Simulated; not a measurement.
System: Ga (space group Cmcm).

How it was computed, with an electronic-structure code: plane-wave DFT, no spin polarisation; energies at scaled volumes of the given cell, shape and fractions fixed, counted from the fit's minimum, third-order Birch-Murnaghan fit. All runs: no spin polarisation.

- occupations: Fermi–Dirac
- smearing width: 0.05 eV
- potentials: built-in PAW

Settings that differ: r2SCAN: density cutoff 2000 eV, wave cutoff 500 eV, k mesh 10×10×8; PBEsol: density cutoff 1680 eV, wave cutoff 420 eV, k mesh 10×10×8; HSE06: density cutoff 1680 eV, wave cutoff 420 eV, k mesh 6×6×6.

Predict the pressure against volume, with one curve for each functional. The cases: r2SCAN; PBEsol; HSE06.

The fitted equilibrium volumes, smallest first, are PBEsol 17.990, r2SCAN 18.147, HSE06 18.680 Å³/atom. The fitted bulk moduli, smallest first, are HSE06 52.9, r2SCAN 61.3, PBEsol 61.5 GPa. For r2SCAN, the pressure falls from 2.16 GPa at volume 17.56 Å³/atom to −4.33 GPa at 19.81 Å³/atom, and changes sign near 18.15 Å³/atom. For PBEsol, the pressure falls from 1.56 GPa at volume 17.56 Å³/atom to −4.61 GPa at 19.81 Å³/atom, and changes sign near 17.99 Å³/atom.

r2SCAN:
| volume (Å³/atom) | pressure (GPa) |
| --- | --- |
| 17.56 | 2.16 |
| 17.94 | 0.73 |
| 18.31 | −0.54 |
| 18.68 | −1.67 |
| 19.06 | −2.67 |
| 19.43 | −3.56 |
| 19.81 | −4.33 |

PBEsol:
| volume (Å³/atom) | pressure (GPa) |
| --- | --- |
| 17.56 | 1.56 |
| 17.94 | 0.18 |
| 18.31 | −1.04 |
| 18.68 | −2.11 |
| 19.06 | −3.06 |
| 19.43 | −3.89 |
| 19.81 | −4.61 |

HSE06:
| volume (Å³/atom) | pressure (GPa) |
| --- | --- |
| 17.56 | 3.85 |
| 17.94 | 2.39 |
| 18.31 | 1.10 |
| 18.68 | −0.02 |
| 19.06 | −1.00 |
| 19.43 | −1.88 |
| 19.81 | −2.67 |

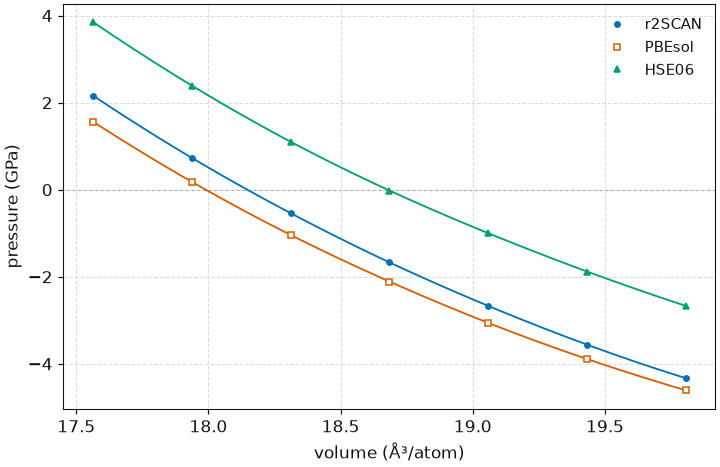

Caveats: coarse k mesh (HSE06); shape and atomic fractions are frozen while scaling, which makes layered, chain and framework solids too stiff.

Wall-clock times with 2 atoms in the input: PBEsol single point (7 runs), 4.4 to 6.5 s each on one thread; r2SCAN single point (7 runs), 7.8 to 15 s each on one thread; HSE06 single point (7 runs), 17 to 28 s each on one NVIDIA H100 GPU, with 2 threads; PBEsol equation of state, 38 s on one thread; r2SCAN equation of state, 78 s on one thread; HSE06 equation of state, 2.5 min on 2 threads. They ran on 1 to 2 threads of AMD EPYC 7R13 (Zen 3) or Intel Xeon at 2.3 GHz, plus one NVIDIA H100 GPU for 7 of the runs. The times give a sense of scale, and aren't a controlled comparison. The hosts were shared, and the program was a development build.
